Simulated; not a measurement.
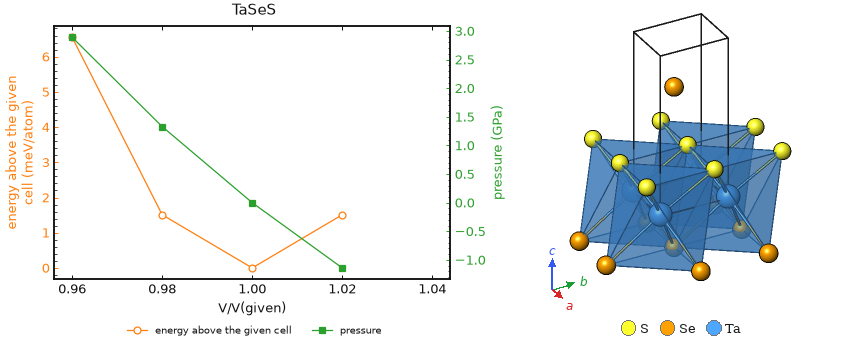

Plotted: energy above the given cell and pressure against V/V(given) for TaSeS, space group P3m1 (No. 156). The conventional cell is drawn beside the plot.

Starting cell:
```
S Se Ta
1.0
     3.41580    0.00000    0.00000
    -1.70790    2.95817    0.00000
     0.00000    0.00000    5.81382
S Se Ta
1 1 1
Direct
  0.33333 0.66667 0.26901
  0.66667 0.33333 0.71973
  0.00000 0.00000 0.01127
```

Computed with an electronic-structure code: plane-wave density functional theory, PAW datasets, Gaussian smearing 0.05 eV: equation of state, the given zero-pressure cell scaled in volume with shape and atoms relaxed (as far as symmetry leaves them free). Level: BLYP with D3(BJ), collinear spin. The state reached is without moments.

```csv
setting,value
exact exchange fraction,0
fraction rule,fixed
exchange screening,0 1/Å
wave cutoff,420 eV
k mesh,8×8×4
```

V(given) is 19.58 Å³/atom.

The point at V/V(given) 1.04 is left out of the plot. What does the calculation give there?

```json
{"V/V(given)": "1.04", "energy above the given cell (meV/atom)": "5.60", "pressure (GPa)": "-2.11"}
```

Keep in mind: no spin-orbit coupling, which matters for these elements; in some of the runs the starting moments died away.

Time and hardware: 5 of the runs behind this (inputs of 3 atoms) needed 11 to 15 s of wall time each (median 14 s), on 4 threads of Arm Neoverse V2. Launch command: `dft run input.yaml --threads 4 --pin off --max-ram 8192MiB --backend cpu --events-out ev --progress --plain --runs-dir out`. The hosts were shared with other jobs. The program was a development build.
